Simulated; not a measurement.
Cell and atoms:

Space group P-6m2 (No. 187). a = 3.169 Å, b = 3.169 Å, c = 7.221 Å, α = 90.00°, β = 90.00°, γ = 120.00°
```tsv
atom	site	symmetry	x	y	z
Mo	1a	-6m2	0.0000	0.0000	0.0000
S	2h	3m.	0.3333	0.6667	0.2167
```

Question: Interpret the file: composition, symmetry and coordination.

Answer: Formula: MoS2. It belongs to space group P-6m2 (No. 187) and has a primitive hexagonal lattice. The cell has 3 atoms, namely 1 Mo, 2 S. The polyhedra are MoS6 trigonal prisms; they share edges. The Mo atoms are each bonded to six S in a trigonal prismatic arrangement at 2.41 Å. The coordination shell of S holds three Mo in a trigonal pyramidal arrangement at 2.41 Å. Some metal-metal contacts may not be counted. The contacts within bonding distance build MoS2 layers parallel to (001).

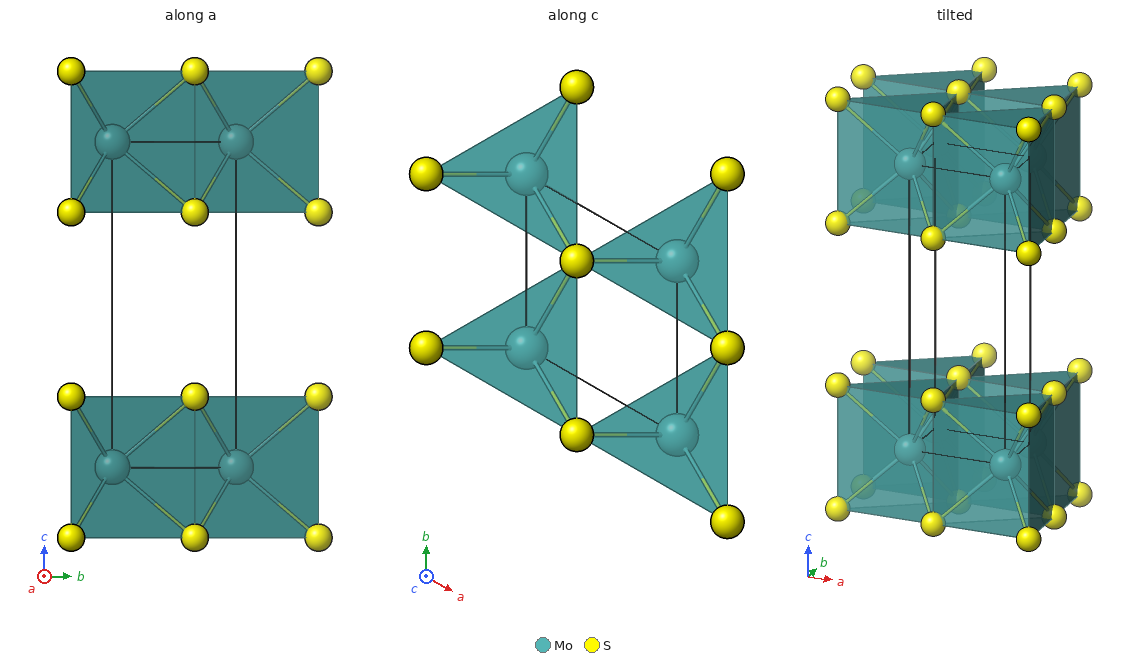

The image is a polyhedral drawing of a crystal, viewed along the a axis, along the c axis and slightly off an axis. Lines trace the edges of the conventional unit cell. Some neighbours outside the box are added.

It goes back to a structure listed in the Materials Project. It was relaxed at fixed volume with DFT PBE+D3(BJ), scalar-relativistic, plane waves, PAW.

Run time: the PBE+D3(BJ) fixed-volume relaxation behind this (3 atoms in its input) took 27 s (wall time) on one thread of Intel Xeon Platinum 8259CL (Skylake/Cascade Lake), with a peak memory of 0.46 GiB. The host was shared with other jobs. The program was a development build.
